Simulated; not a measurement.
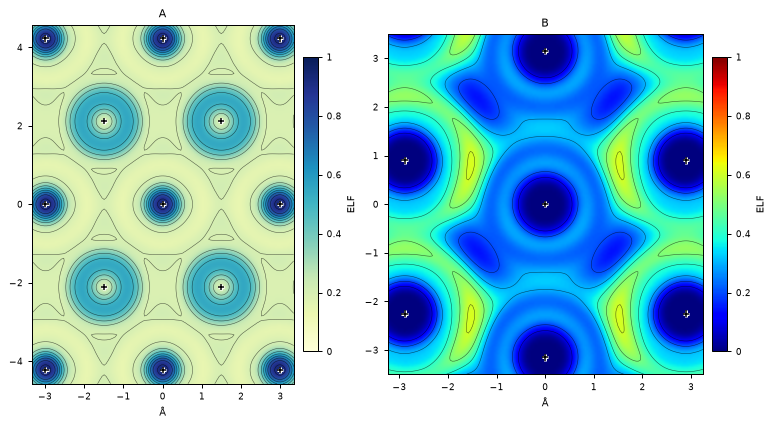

The electron localisation function of 2 systems, each on a plane through atoms (crosses mark nuclei in the plane).

Theory: DFT r2SCAN, scalar-relativistic, plane waves, PAW.

System 1: CuPd, the (11̄0) plane of the conventional cell. Space group Pm-3m; computed without spin polarisation.

```
Cu Pd
1.0
     2.98800    0.00000    0.00000
     0.00000    2.98800    0.00000
     0.00000    0.00000    2.98800
Cu Pd
1 1
Direct
  0.00000 0.00000 0.00000
  0.50000 0.50000 0.50000
```

System 2: InSb, the (010) plane of the conventional cell. Space group Pmmn; a structure from a database of computed crystals, not necessarily the ambient phase; changed on purpose from its base cell (functional r2SCAN, strained and moved within the space group); computed pressure about 3 GPa in this cell.

```
In Sb
1.0
     5.78656    0.00000    0.00000
     0.00000    5.80375    0.00000
     0.00000    0.00000    3.14964
In Sb
2 2
Cartesian
  0.0000 0.0000 0.0277
  2.8933 2.9019 3.1219
  0.0000 2.9019 0.8724
  2.8933 0.0000 2.2772
```

Q: Which map belongs to which system?

A: Panel A is system 1, CuPd: the plane holds Cu and Pd. Cu–Pd (2.59 Å): the ELF is about 0.20 at the midpoint: no shared electron pair shows on this line. Panel B is system 2, InSb: the plane holds In and Sb. In–Sb (3.03 Å): the ELF peaks at about 0.60 between the atoms.

Time and hardware: of two timed runs behind this (r2SCAN single point; inputs of 2 to 4 atoms), the shorter took 15 s of wall time and the longer 57 s, on one thread of Arm Neoverse V2 (where recorded). Launch command of the longer: `dft run input.yaml --threads 1 --pin off --max-ram 1331MiB --backend cpu --events-out ev --progress --plain --runs-dir out`. Some hosts were shared with other jobs. The program was a development build.
